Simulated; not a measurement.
Single-point calculation, with input and output: Al₈As₈NO (part 2 of 2)

Al₈As₈NO (slab, 18 atoms in the cell); DFT PBE+D3(BJ), scalar-relativistic, plane waves, PAW, spin-polarised; cutoff 420 eV, 2×3×1 k-mesh, Gaussian smearing of 0.05 eV, collinear spins. The structure derives from an entry of the Crystallography Open Database. It belongs to a series of runs on one base structure; here: the whole at its places in the relaxed adsorbed structure.

Geometry of the input (Å; fractional positions):
```
8.0104  0.0000  0.0000
0.0000  5.6642  0.0000
0.0000  0.0000  24.8101
Al 0.2500  0.5000  0.3224
Al 0.7500  0.5000  0.3224
As 0.5000  0.2500  0.3224
As 0.0000  0.2500  0.3224
Al 0.5000  0.0000  0.4032
Al 0.0000  0.0000  0.4032
As 0.7500  0.7500  0.4032
As 0.2500  0.7500  0.4032
Al 0.7505  0.5044  0.4882
Al 0.2493  0.5038  0.4877
As 0.0001  0.2546  0.4831
As 0.5000  0.2547  0.4844
Al -0.0005  -0.0507  0.5531
Al 0.5015  -0.0735  0.5464
As 0.2518  0.7185  0.5737
As 0.7501  0.7181  0.5739
N  1.0432  0.1828  0.6106
O  0.9855  0.2496  0.6513
```

## Output, continued
```
--- Per-component energies (eV) ---
  E_band       = -3326.226352
  E_kinetic    = 1299.636551
  E_local      = -101252.470107  (includes V_loc(G=0)·N_el)
  E_nonlocal   = -5184.849187
  E_hartree    = 50532.430522
  E_xc         = -1075.124220
  E_vxc        = -1021.902767  (∫ρ·V_xc dr)
  E_paw        = -18706.369018  (= ΣΔE_a)
  E_vpaw       = 1770.546187  (= ΣTr[D̂ρ^β])
  E_aug_tail   = 0.002519  (compensation charges beyond the density's cutoff)
  E_efield     = 0.001080  (sawtooth field / dipole correction)
  E_vefield    = -2.048266  (∫n·V_field dr)
  E_ewald      = 30286.772816
  E_disp       = -3.809171  (pairwise vdW)
  E_smearing   = -0.000000  (= −TS)
  E_closure    = -0.000000  (closes the sum)
  Σ components = -44103.778216   (vs F -44103.778216, Δ=0.00e0)
--- Forces (eV/Å), atoms counted from 1 ---
  atom   1  Al     0.07588375    -1.01929448     1.32577145
  atom   2  Al    -0.08211112    -1.01848968     1.32819172
  atom   3  As     0.01249855     0.33099748    -1.27400744
  atom   4  As    -0.00449600     0.34726444    -1.14500744
  atom   5  Al    -0.00506040     0.42101972     0.11745283
  atom   6  Al    -0.01000281     0.27813156     0.07306613
  atom   7  As     0.00928057     0.32799141    -0.20321531
  atom   8  As    -0.00039571     0.33809748    -0.22093633
  atom   9  Al    -0.00123194    -0.00451819     0.00112044
  atom  10  Al    -0.00114022     0.00329112    -0.00802626
  atom  11  As     0.00006684    -0.00619627    -0.00430079
  atom  12  As     0.00531074     0.00167592     0.00219015
  atom  13  Al    -0.00474496     0.00295914    -0.01008563
  atom  14  Al     0.00693045     0.00052457    -0.00118837
  atom  15  As    -0.00400862     0.00157750     0.00622393
  atom  16  As    -0.00271605    -0.00495773    -0.00053111
  atom  17  N      0.01252935    -0.00468792    -0.00051419
  atom  18  O     -0.00653218     0.00462372     0.01379237
  max |Σ_I F_I| component: 6.02e-5 eV/Å
--- Band table (eV; the first three rows and the last of 8) ---
  k-point 0 ↑: bands = ["-35.7235", "-35.7179", "-35.7178", "-35.7127", "-35.7077", "-35.7023", "-35.6937", "-35.6893", "-35.6869", "-35.6842", "-35.6825", "-35.6735", "-35.6646", "-35.6504", "-35.6499", "-35.6287", "-35.6171", "-35.6138", "-35.5995", "-35.5932", "-35.3463", "-35.3374", "-35.3286", "-35.3266", "-35.3230", "-35.3111", "-35.3073", "-35.2738", "-35.2497", "-35.2455", "-35.2401", "-35.2333", "-35.2225", "-35.2211", "-35.2177", "-35.2101", "-35.2040", "-35.1554", "-35.1310", "-35.1176", "-27.2197", "-13.9861", "-12.7051", "-11.8480", "-11.5215", "-11.4902", "-11.0783", "-10.9173", "-10.8168", "-10.6706", "-9.5716", "-8.9038", "-8.8037", "-6.3434", "-6.2097", "-6.0262", "-5.7035", "-5.6960", "-5.4003", "-4.5923", "-4.0818", "-4.0037", "-3.6769", "-3.3968", "-3.2790", "-3.1223", "-3.0694", "-2.9427", "-2.8039", "-2.6918", "-2.3352", "-2.1354", "-1.9515", "-1.6601", "-1.5026", "-1.2938", "-1.2427", "-1.2087", "-0.8268", "-0.1703", "-0.0745", "0.1968", "0.7430", "1.4281", "1.6507", "1.7268", "1.8420", "1.9798", "2.1427", "2.2722", "2.5820", "2.9119", "3.3099", "3.3740", "3.4430", "3.6217"]
  k-point 1 ↑: bands = ["-35.7235", "-35.7179", "-35.7178", "-35.7127", "-35.7077", "-35.7023", "-35.6936", "-35.6893", "-35.6869", "-35.6842", "-35.6825", "-35.6735", "-35.6646", "-35.6504", "-35.6499", "-35.6287", "-35.6171", "-35.6138", "-35.5995", "-35.5932", "-35.3463", "-35.3374", "-35.3286", "-35.3266", "-35.3230", "-35.3111", "-35.3073", "-35.2738", "-35.2497", "-35.2455", "-35.2401", "-35.2333", "-35.2225", "-35.2211", "-35.2177", "-35.2101", "-35.2040", "-35.1554", "-35.1310", "-35.1176", "-27.2196", "-13.9741", "-12.3945", "-11.7802", "-11.4726", "-11.4455", "-11.4069", "-11.1777", "-10.7872", "-10.6383", "-9.5624", "-8.9078", "-8.8378", "-6.4976", "-6.2636", "-6.1570", "-6.0416", "-5.8809", "-5.7829", "-4.7604", "-3.8223", "-3.8071", "-3.7144", "-3.4332", "-3.2301", "-2.9863", "-2.7702", "-2.7316", "-2.5441", "-2.4437", "-2.1701", "-1.9939", "-1.8569", "-1.8338", "-1.6927", "-1.5556", "-1.3551", "-1.1963", "-0.7259", "-0.1331", "0.0226", "0.8754", "1.2832", "1.6361", "1.7825", "1.9388", "2.1689", "2.2411", "2.4307", "2.6415", "2.7350", "3.2746", "3.4235", "3.5360", "3.6801", "3.8374"]
  k-point 2 ↑: bands = ["-35.7235", "-35.7179", "-35.7178", "-35.7127", "-35.7077", "-35.7023", "-35.6936", "-35.6894", "-35.6869", "-35.6842", "-35.6825", "-35.6735", "-35.6646", "-35.6504", "-35.6499", "-35.6287", "-35.6171", "-35.6138", "-35.5995", "-35.5932", "-35.3463", "-35.3374", "-35.3286", "-35.3266", "-35.3230", "-35.3111", "-35.3073", "-35.2738", "-35.2497", "-35.2455", "-35.2401", "-35.2333", "-35.2225", "-35.2211", "-35.2177", "-35.2101", "-35.2040", "-35.1554", "-35.1310", "-35.1176", "-27.2197", "-13.9834", "-12.3431", "-12.3221", "-11.5539", "-11.5338", "-10.9382", "-10.9208", "-10.8092", "-10.7506", "-9.5563", "-8.9053", "-8.8050", "-6.2189", "-6.1979", "-5.7627", "-5.6082", "-4.9505", "-4.6592", "-4.3723", "-4.3389", "-3.9707", "-3.9023", "-3.7543", "-3.6899", "-3.5458", "-3.4115", "-3.2647", "-3.1722", "-2.7026", "-2.6243", "-2.4959", "-2.3601", "-1.9787", "-1.9190", "-1.5721", "-1.4100", "-1.3336", "-0.7876", "0.1031", "0.1398", "0.9575", "1.5893", "1.8748", "1.9226", "1.9943", "2.5788", "2.6054", "2.7042", "2.8251", "2.9182", "3.0503", "3.2550", "3.5218", "3.7127", "3.8834"]
  k-point 3 ↓: bands = ["-35.7240", "-35.7183", "-35.7182", "-35.7131", "-35.7081", "-35.7027", "-35.6937", "-35.6897", "-35.6893", "-35.6869", "-35.6828", "-35.6790", "-35.6673", "-35.6529", "-35.6507", "-35.6283", "-35.6171", "-35.6131", "-35.5992", "-35.5928", "-35.3486", "-35.3409", "-35.3304", "-35.3290", "-35.3242", "-35.3128", "-35.3085", "-35.2804", "-35.2564", "-35.2480", "-35.2431", "-35.2305", "-35.2226", "-35.2178", "-35.2153", "-35.2063", "-35.1986", "-35.1557", "-35.1312", "-35.1179", "-26.7112", "-13.1887", "-12.0649", "-12.0520", "-11.5463", "-11.5407", "-11.1640", "-11.1168", "-10.9618", "-10.8892", "-8.9618", "-8.4452", "-7.7514", "-6.1334", "-6.0317", "-5.8741", "-5.8301", "-5.2389", "-5.0202", "-4.9131", "-4.7256", "-3.9807", "-3.9513", "-3.7597", "-3.6656", "-3.2811", "-3.1773", "-2.8131", "-2.7996", "-2.5939", "-2.5633", "-2.2332", "-2.1641", "-1.7909", "-1.7562", "-1.2852", "-1.1917", "-0.2992", "-0.1096", "0.0007", "0.0341", "1.1748", "1.7902", "1.9658", "2.4611", "2.5145", "2.7624", "2.7945", "3.0568", "3.3598", "3.4149", "3.4751", "3.8638", "3.9337", "4.0238", "4.1102"]
--- Löwdin populations: 18 sites ---
  site symbol       q [e]    m [muB]
     0     Al      2.4895    -0.0014
     1     Al      2.4907    -0.0005
     2     As     15.4505    -0.0024
     3     As     15.4240    -0.0592
     4     Al      2.6109     0.0014
     5     Al      2.6098     0.0022
     6     As     15.3349    -0.0035
     7     As     15.3347    -0.0032
     8     Al      2.6228     0.0044
     9     Al      2.6200    -0.0005
    10     As     15.3241    -0.0308
    11     As     15.3487     0.0016
    12     Al      2.5125     0.0138
    13     Al      2.5050     0.0088
    14     As     15.3355    -0.0278
    15     As     15.3687     0.0440
    16      N      4.9178     0.5986
    17      O      6.0103     0.4345
  spilling = 0.004449 (of n_electrons = 155.000000)
```

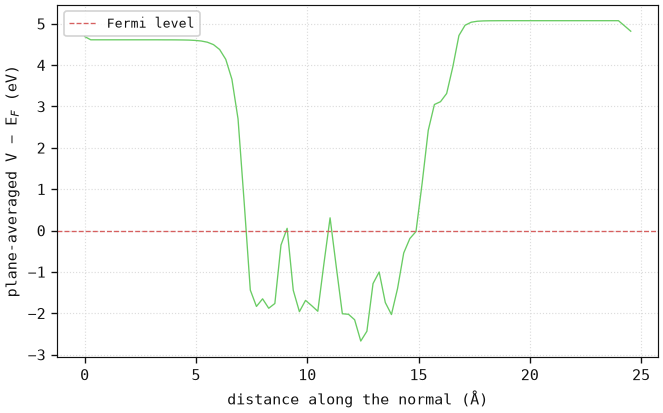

**Figure 1.** Plane average of the electrostatic potential energy of an electron across the cell, from the Fermi level. The vacuum level lies 5.07 eV above the Fermi level on the upper side and 4.61 eV on the lower.

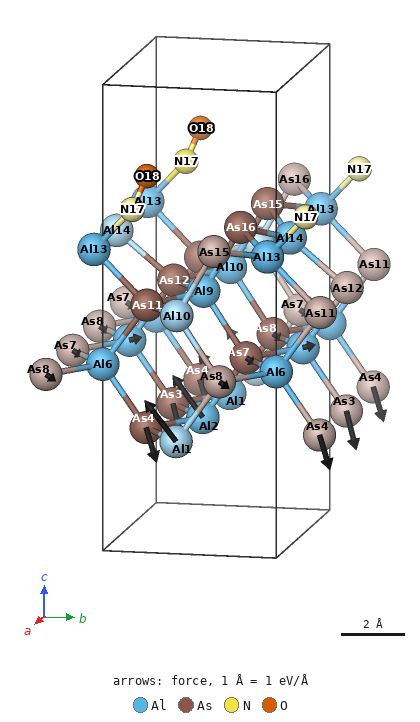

**Figure 2.** Forces on the atoms as black arrows (ball-and-stick view of the cell of the calculation, with the vacuum cut short, seen slightly off an axis; neighbours outside the cell are drawn fainter; atoms are numbered from 1 in the order of the input); the smallest are left out. The largest act on Al1, Al2 (1.68 eV/Å); As3 (1.32 eV/Å); As4 (1.20 eV/Å). The geometry is not a stationary point of this energy.

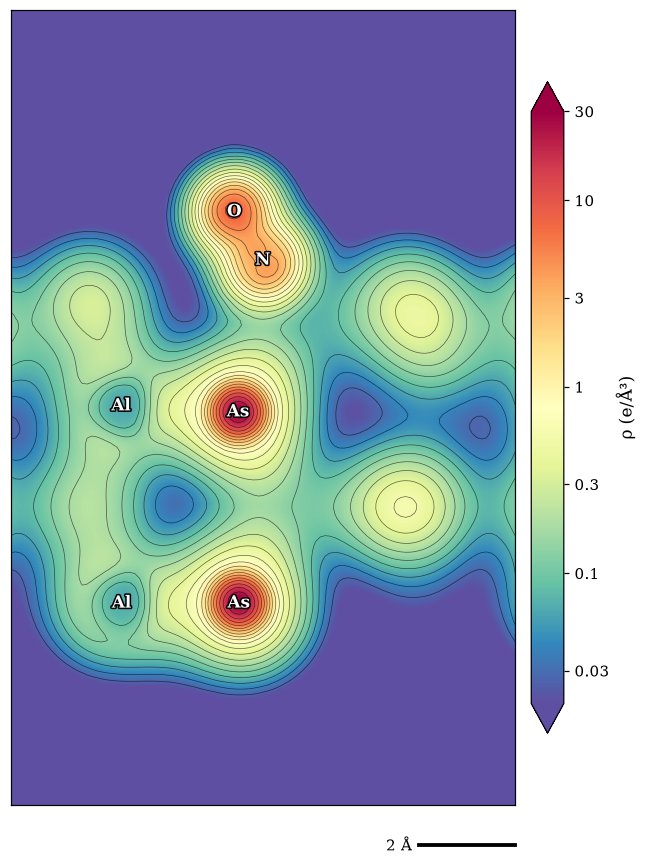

**Figure 3.** Valence pseudo-density on the (110) plane of the calculation cell, a cut from vacuum to vacuum. N–O (1.17 Å): the density is about 3.9 e/Å³ at the midpoint. Al–As (2.45 Å): the density is about 0.48 e/Å³ at the midpoint. The density dies away to nearly zero in the vacuum. The fields are those of the smooth PAW valence density.

## Results in brief

```json
{"quantity": "outcome", "value": "converged"}
{"quantity": "electrons treated", "value": "155"}
{"quantity": "free energy", "value": "−44103.7782 eV"}
{"quantity": "work function, top face", "value": "5.07 eV"}
{"quantity": "work function, bottom face", "value": "4.61 eV"}
{"quantity": "Fermi energy", "value": "−1.003 eV"}
{"quantity": "gap on the k-point mesh", "value": "0.36 eV"}
{"quantity": "net moment of the cell", "value": "1.00 μB"}
{"quantity": "integrated absolute moment", "value": "1.32 μB"}
{"quantity": "work function (upper face)", "value": "5.07 eV"}
{"quantity": "largest force (length of the vector)", "value": "1.676 eV/Å"}
{"quantity": "hardware", "value": "4 threads of Intel Xeon @ 2.50GHz (Skylake/Cascade Lake), 192 GiB of memory available, shared host"}
{"quantity": "wall time", "value": "54 s (CPU time 3.2 min)"}
{"quantity": "peak memory", "value": "2.6 GiB"}
```

The program warns: the state was not tested for a lower one.
